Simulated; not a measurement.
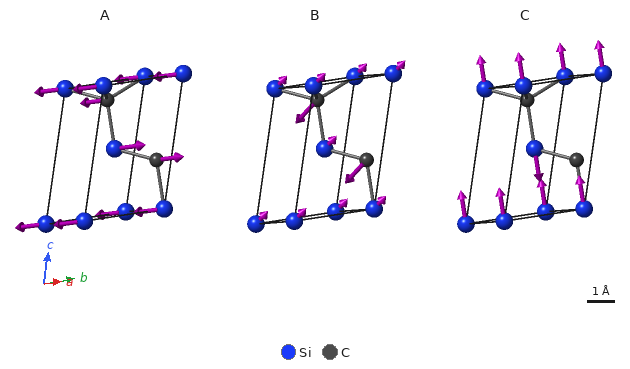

Three modes of solid SiC at the zone centre of a doubled cell, in no order (one member of each degenerate set). Displacements are drawn as purple arrows; their common scale and sign are arbitrary. The picture is a ball-and-stick view of the cell of the calculation, seen from a free direction.

Theory: DFT PBE, scalar-relativistic, plane waves, PAW. Set-up: plane-wave cutoff 420 eV; k-point mesh 12 × 12 × 10; occupations gaussian; smearing width 0.05 eV; no spin polarisation.

Frequencies are those without the non-analytic (LO–TO) term.

> Rank the modes by frequency, softest first.

A (258 cm⁻¹), C (601 cm⁻¹), B (775 cm⁻¹). A, doubly degenerate: All motion is along [1 1 0] of the drawn cell; atoms of one kind move against one another, with no net shift of any sublattice; it mainly bends the C–Si bonds; the kinetic energy is shared as Si 75 %, C 25 %. C, non-degenerate: The C atoms hardly move; all motion is along [1 1 −3] of the drawn cell; atoms of one kind move against one another, with no net shift of their sublattice; it stretches short C–Si bonds (1.90 Å). B, triply degenerate: The C sublattice moves against the Si sublattice, along [1 1 1] of the drawn cell; the kinetic energy is shared as C 70 %, Si 30 %.

Cost: the PBE phonon run behind this took 3.6 min on 2 threads of Arm Neoverse N1, with a peak memory of 0.77 GiB. The command was `dft run input.yaml --threads 2 --pin off --max-ram 5120MiB --backend cpu --events-out ev --progress --plain --runs-dir out`. The host was shared with other jobs. The program was a development build.
